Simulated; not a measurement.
# Te2Au (C2/m): notebook, part 2 of 2

**4. Projected density of states, PBEsol+U**

input.yaml

```yaml
crystal:
  lattice:
    - [3.59735, -2.2073, 0.0]
    - [3.59735, 2.2073, 0.0]
    - [-0.0033627501, 0.0, 5.0702988849]
  atoms:
    - { symbol: Au, position: [0.0, 0.0, 0.0] }
    - { symbol: Te, position: [0.31065, 0.31065, 0.71167] }
    - { symbol: Te, position: [0.68935, 0.68935, 0.28833] }
hamiltonian:
  xc: pbesol
  pseudopotentials: { kind: paw }
  hubbard: { sites: [{ species: Au, l: d, u_eff: 8.0 }] }
kpoints:
  mp_grid: { grid: [7, 7, 5] }
scf:
  occupations: { method: fermi_dirac, width: 0.05 }
  n_extra_bands: 7
output:
  forces: true
  stress: true
  eigenvalues: true
  dos: { projected: true, de: 0.05, nscf_kmesh: { grid: [11, 11, 8] } }
  write_density: true
  write_potential: true
  elf: true
  volumetric_format: npy
```

Started as:

```
$ dft run input.yaml --threads 2 --pin off --max-ram 5632MiB --backend cpu --events-out ev --progress --plain --runs-dir out
```

It took 20 s on 2 threads of Arm Neoverse V2, shared host; peak memory 0.86 GiB.

The run converged. Its results:

* Free energy: -26809.2338 eV
* Pressure: -0.5 GPa
* Largest force: 0.513 eV/Å
* Band gap on the k mesh: none (metal or under the smearing width)
* Density of states at the Fermi level: 1.35 states/eV per cell

Forces in eV/Å, atoms in the order of the input:
```
Au   0.000  0.000  0.000
Te   0.084  0.000 -0.507
Te  -0.084  0.000  0.507
```

Stress tensor (GPa, compression positive):
```
 2.27  0.00 -1.55
 0.00 -2.70  0.00
-1.55  0.00 -1.14
```

Levels at points of the mesh, in eV from the Fermi level:
```tsv
k point	band 22	band 23	band 24	band 25	band 26	band 27	band 28	band 29
(0.00, 0.00, 0.00)	-4.35	-1.34	-0.77	-0.14	0.16	0.95	2.93	3.16
```

States per cell in windows of 0.5 eV (zero at the Fermi level; states under -8 eV left out):
```
from (eV)  total  Te 5p  Au 5d  Au 6s  Te 5s
     -8.0   4.52   0.42   4.03   0.01   0.04
     -7.5   3.84   0.14   3.62   0.01   0.07
     -7.0   1.39   0.16   1.02   0.02   0.19
     -6.5   0.09   0.01   0.07   0.00   0.01
     -6.0   0.04   0.02   0.00   0.01   0.00
     -5.5   0.63   0.38   0.06   0.16   0.02
     -5.0   0.78   0.48   0.07   0.17   0.05
     -4.5   0.79   0.55   0.06   0.12   0.05
     -4.0   0.64   0.51   0.04   0.04   0.03
     -3.5   0.80   0.69   0.05   0.03   0.03
     -3.0   1.00   0.87   0.05   0.02   0.03
     -2.5   1.08   0.94   0.05   0.03   0.04
     -2.0   1.04   0.91   0.04   0.03   0.03
     -1.5   0.85   0.73   0.04   0.03   0.03
     -1.0   0.66   0.56   0.03   0.02   0.02
     -0.5   0.61   0.52   0.03   0.02   0.02
      0.0   0.83   0.71   0.04   0.02   0.02
      0.5   1.01   0.88   0.05   0.02   0.02
      1.0   0.85   0.75   0.04   0.02   0.01
      1.5   0.34   0.31   0.02   0.00   0.00
      2.0   0.06   0.04   0.00   0.02   0.00
      2.5   0.26   0.09   0.00   0.11   0.01
      3.0   0.65   0.23   0.01   0.25   0.02
      3.5   0.77   0.27   0.01   0.25   0.02
      4.0   0.71   0.16   0.00   0.13   0.01
      4.5   0.85   0.07   0.00   0.05   0.00
      5.0   0.70   0.03   0.00   0.02   0.00
      5.5   0.67   0.02   0.00   0.01   0.00
      6.0   0.83   0.02   0.00   0.01   0.00
      6.5   1.24   0.03   0.00   0.02   0.00
      7.0   1.31   0.04   0.00   0.02   0.00
      7.5   1.10   0.03   0.00   0.02   0.00
```

Eigenvalues of the final occupation matrices:
```csv
site,spin,trace,eigenvalues
site 1,1,4.90,0.94 0.97 0.99 0.99 1.00
```

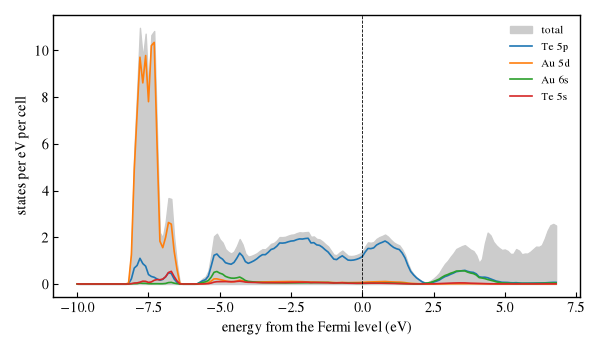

Density of states, up to where the computed bands end.

Axes a, b and c in the maps are those of the conventional cell.

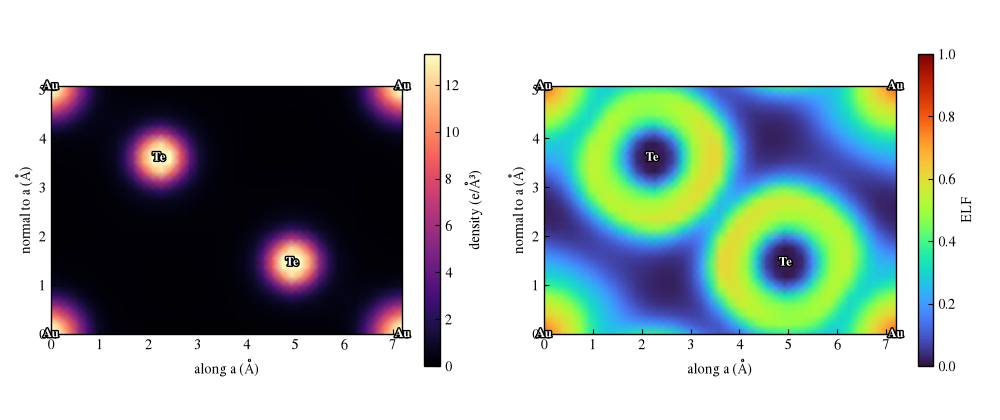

Density (left) and ELF (right) in the ac plane at y = 0.000 (fractional), which holds Au and Te. Only atoms in the plane are labelled; the density scale stops at 13.32 e/Å³. Both are smooth PAW fields of the valence electrons: close to the nuclei they are not physical.

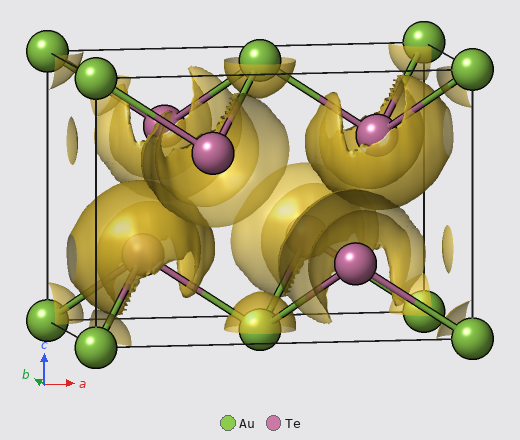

Surface of ELF = 0.52, just under the lower of the main maxima, in one cell; it is cut at the cell's faces.

ELF peaks at 0.61 beside Te, off the lines to its neighbours, 1.2 Å from Te; 0.58 on the Te–Te line, 1.2 Å from Te; 0.53 on the Te–Au line, 1.1 Å from Te.

Caveat: U without spin polarisation on a metal has little footing; the PAW data sets come from PBE, with cores solved anew for the run's functional, which leaves a small shift of forces and pressure; the U is typed as a test and isn't derived for this compound; the density of states is complete only up to the lowest level of the last band computed. The run has no spin-orbit coupling, so splittings on Au, Te are missing.

**5. Summary**

| U | gap on the mesh (eV) | pressure (GPa) | largest force (eV/Å) |
| --- | --- | --- | --- |
| Au d U = 5 eV | none | -1.3 | 0.35 |
| Au d U = 6 eV | none | -1.0 | 0.41 |
| Au d U = 8 eV | none | -0.5 | 0.51 |

Alike in all rows: task projected density of states; level PBEsol+U; potentials or basis built-in PAW; no spin polarisation; cell as given; k mesh 7 × 7 × 5; cutoff (eV) 420; smearing fermi-dirac 0.05 eV.

Every run on the cell as given and a fine mesh finds a metal.

Caveats: U without spin polarisation on a metal has little footing; the PAW data sets come from PBE, with cores solved anew for the run's functional, which leaves a small shift of forces and pressure; the U is typed as a test and isn't derived for this compound; the density of states is complete only up to the lowest level of the last band computed.

Total energies depend on the potentials used, so only differences within one code and one set of settings carry meaning.
